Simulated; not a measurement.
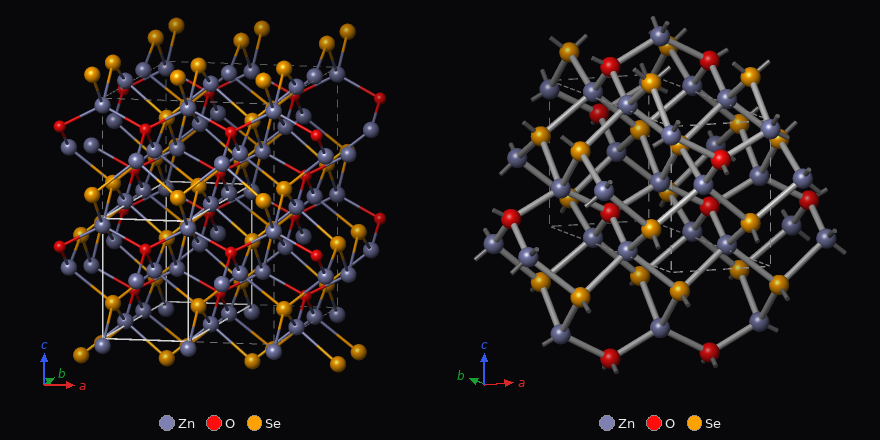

Left: the structure. Right: its underlying net. Nodes are coloured by element. Short stubs are edges that leave the cut-out.

Zn₃Se₂O (space group Imm2, No. 44): coordinates from a relaxation with DFT PBE, scalar-relativistic, plane waves, PAW.

Bonds are taken as O–Zn below 2.4 Å and Se–Zn below 2.8 Å; no other contact counts. Simplification: prune 0- and 1-connected atoms, fold 2-connected ones into links.

The result is a uninodal 4-connected, three-periodic net: Zn, O and Se are 4-connected nodes. It is the dia net, known from diamond, zinc blende and cristobalite. It is a single net, without interpenetration.

```json
{"node": "Zn, O and Se", "links": "4", "point symbol": "6^6", "coordination sequence": "4 12 24 42 64 92 124 162 204 252"}
```

The PBE cell relaxation behind this (6 atoms in its input) needed 3 min on one thread (processor not recorded). The program was a development build.
